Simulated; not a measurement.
# Calculations on HfPbO$_{3}$

### Relaxation

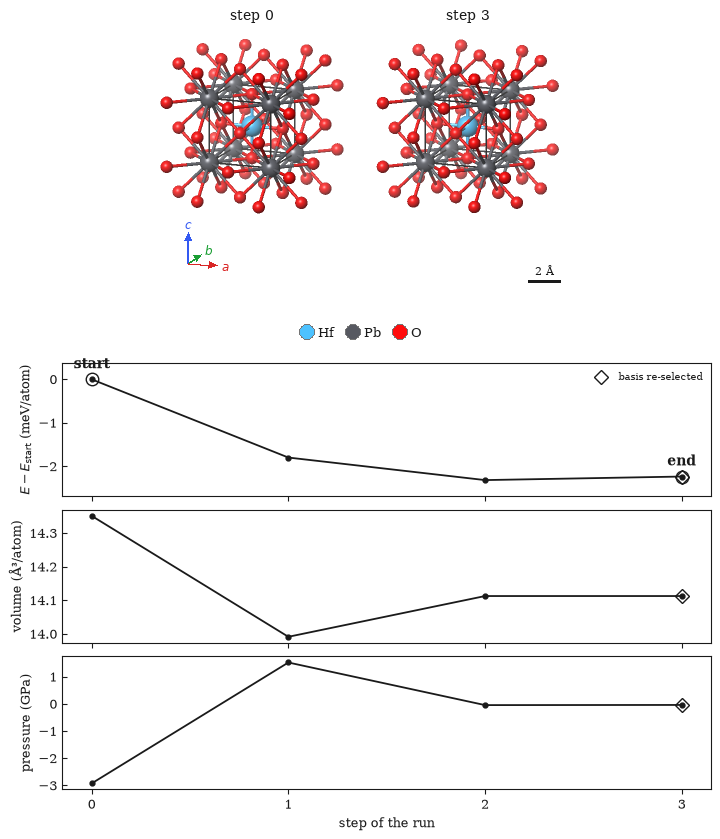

First and last geometry of a relaxation of a crystal of HfPbO3 (set up in Pm-3m), with the history of the run. A ball-and-stick model of the cell of the calculation, seen slightly off an axis.

All numbers below come from DFT r2SCAN, scalar-relativistic, plane waves, PAW.

Input
```yaml
crystal:
  lattice:
    - [4.155481, 0.0, 0.0]
    - [0.0, 4.155481, 0.0]
    - [0.0, 0.0, 4.155481]
  atoms:
    - { symbol: Hf, position: [0.5, 0.5, 0.5] }
    - { symbol: Pb, position: [0.0, 0.0, 0.0] }
    - { symbol: O, position: [0.0, 0.5, 0.5] }
    - { symbol: O, position: [0.5, 0.0, 0.5] }
    - { symbol: O, position: [0.5, 0.5, 0.0] }
basis:
  ecutwfc: 500
kpoints:
  mp_grid: { grid: [6, 6, 6] }
hamiltonian:
  xc: r2scan
scf:
  occupations: { method: gaussian, width: 0.02 }
output:
  forces: true
  stress: true
  eigenvalues: true
relax:
  adjacent_minimum: "off"
  f_tol: 0.005
  max_steps: 80
  cell: { stress_tol: 0.05 }
```

Launched with:
```bash
dft run input.yaml --threads 2 --pin off --max-ram 5120MiB --backend cpu --events-out ev --progress --plain --runs-dir out
```

**What do the curves and the structures tell?**

It converged. The atoms keep their places relative to the cell (all moves are under 0.005 Å). The drawn cell changes as follows: a = b = c 4.155 → 4.132 Å (−0.6 %); the volume changes by −1.7 %. Among the contacts that change: Pb2–O3 2.938 → 2.922 Å, Hf1–O3 2.078 → 2.066 Å. The space group stays Pm-3m (No. 221). The energy falls by 2.2 meV per atom in 2 accepted moves (3 points after the start). All forces vanish by symmetry, so only the cell relaxes. The pressure goes from −2.92 to −0.04 GPa. At 1 point the geometry stayed and the basis and grid were re-selected for the new cell (energy shift of 0.1 meV per atom at most each time). The run took 47 s on 2 threads of Intel(R) Xeon(R) Processor @ 2.50GHz (Skylake/Cascade Lake) (shared host), peak memory 0.58 GiB.

### A change

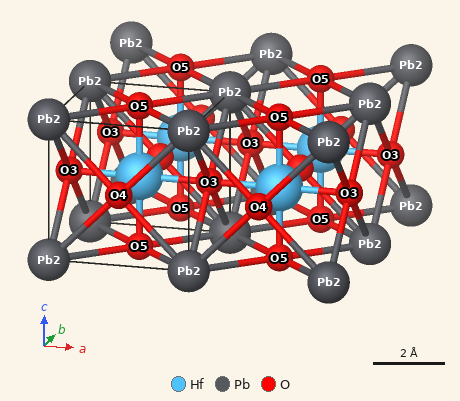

The starting point is a crystal of HfPbO3 (set up in Pm-3m). The picture is a ball-and-stick view of the cell of the calculation, repeated 2 × 2 × 1 with one cell outlined, seen slightly off an axis.

The calculation used DFT r2SCAN, scalar-relativistic, plane waves, PAW. Set-up: plane-wave cutoff 500 eV; k-point mesh 6 × 6 × 6; occupations gaussian; smearing width 0.02 eV; no spin polarisation.

Now this is done to it. All lengths are scaled by −3.1 % (volume −9.0 %), the atoms keeping their fractional coordinates. No relaxation follows.

The input:
```yaml
crystal:
  lattice:
    - [4.0044404154, 0.0, 0.0]
    - [0.0, 4.0044404154, 0.0]
    - [0.0, 0.0, 4.0044404154]
  atoms:
    - { symbol: Hf, position: [0.5, 0.5, 0.5] }
    - { symbol: Pb, position: [0.0, 0.0, 0.0] }
    - { symbol: O, position: [0.0, 0.5, 0.5] }
    - { symbol: O, position: [0.5, 0.0, 0.5] }
    - { symbol: O, position: [0.5, 0.5, 0.0] }
basis:
  ecutwfc: 500
kpoints:
  mp_grid: { grid: [6, 6, 6] }
hamiltonian:
  xc: r2scan
scf:
  occupations: { method: gaussian, width: 0.02 }
output:
  forces: true
  stress: true
  eigenvalues: true
```

Command:
```bash
dft run input.yaml --threads 2 --pin off --max-ram 5120MiB --backend cpu --events-out ev --progress --plain --runs-dir out
```

Q: What is the effect?

A: It costs 75.0 meV per atom. The pressure goes from 0.0 to 20.6 GPa. All forces vanish by symmetry. Among the bonded contacts that change: O–Pb 2.922 → 2.832 Å, Hf–O 2.066 → 2.002 Å. The space group stays Pm-3m (No. 221).

The changed structure in the same view:

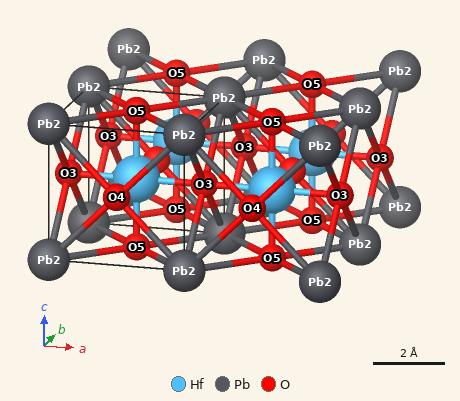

### A change

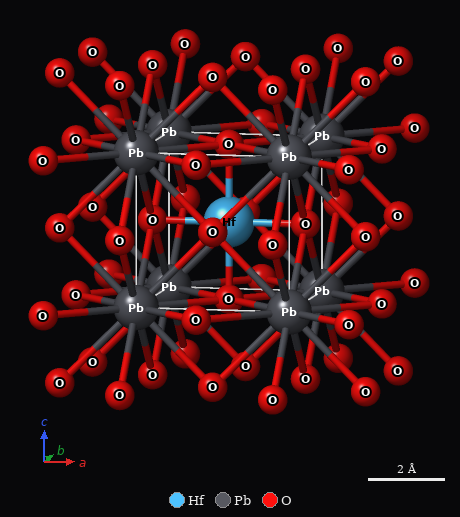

This is a crystal of HfPbO3 (set up in Pm-3m). The picture is a ball-and-stick view of the cell of the calculation, seen slightly off an axis.

All numbers below come from an electronic-structure code, DFT r2SCAN, scalar-relativistic, plane waves, PAW. Set-up: plane-wave cutoff 500 eV; k-point mesh 6 × 6 × 6; occupations gaussian; smearing width 0.02 eV; no spin polarisation.

Change: All lengths are scaled by +1.0 % (volume +3.0 %), the atoms keeping their fractional coordinates. No relaxation follows.

Input file:
```yaml
crystal:
  lattice:
    - [4.1732440228, 0.0, 0.0]
    - [0.0, 4.1732440228, 0.0]
    - [0.0, 0.0, 4.1732440228]
  atoms:
    - { symbol: Hf, position: [0.5, 0.5, 0.5] }
    - { symbol: Pb, position: [0.0, 0.0, 0.0] }
    - { symbol: O, position: [0.0, 0.5, 0.5] }
    - { symbol: O, position: [0.5, 0.0, 0.5] }
    - { symbol: O, position: [0.5, 0.5, 0.0] }
basis:
  ecutwfc: 500
kpoints:
  mp_grid: { grid: [6, 6, 6] }
hamiltonian:
  xc: r2scan
scf:
  occupations: { method: gaussian, width: 0.02 }
output:
  forces: true
  stress: true
  eigenvalues: true
```

Launched with:
```bash
dft run input.yaml --threads 2 --pin off --max-ram 5120MiB --backend cpu --events-out ev --progress --plain --runs-dir out
```

### What is the effect?

Some distances before and after: O–Pb 2.922 → 2.951 Å, Hf–O 2.066 → 2.087 Å. The space group stays Pm-3m (No. 221). It costs 6.8 meV per atom. The pressure goes from 0.0 to −5.0 GPa. All forces vanish by symmetry.
